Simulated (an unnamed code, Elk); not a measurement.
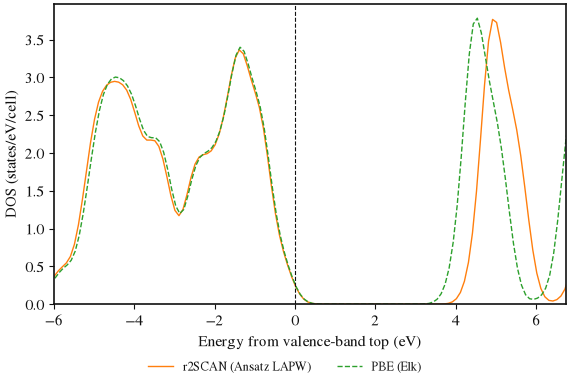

Total densities of states of fluorite-type HfO2, space group Fm-3m (No. 225), 3 atoms in the primitive cell (cubic a = 5.115 Å), by two methods on the same cell. The DOS curves are built from the levels of the k mesh with Gaussians 0.55 eV wide, which also blur the band edges; ripples of that width can come from the mesh. Each is counted from its own valence-band top.

What changes from one method to the other?

r2SCAN (unnamed-code LAPW) gives a gap of 4.20 eV and PBE (Elk) gives a gap of 3.73 eV.

Settings. r2SCAN (unnamed-code LAPW): all-electron LAPW, no spin polarisation, no spin-orbit coupling, 9×9×9 k mesh, Fermi-Dirac smearing of 0.05 eV (unnamed code). PBE (Elk): all-electron APW+lo, no spin polarisation, no spin-orbit coupling, 9×9×9 k mesh, Fermi-Dirac smearing of 0.05 eV (Elk).

Gaps are the smallest over all k points computed. The two runs differ in program as well. The mesh misses the band edges, which the band path finds closer together. Spin-orbit coupling is left out, which matters for Hf. LDA, GGA and most meta-GGA functionals understate gaps. The usual form of HfO2 is monoclinic (baddeleyite). The cell is at −9 GPa in r2SCAN.

Wall time with 3 atoms in the input: r2SCAN band structure in the unnamed code, 15 s on 2 threads of Arm Neoverse V1. Time covers all that its run computed. The hosts were shared with other jobs. The unnamed code was a development build.
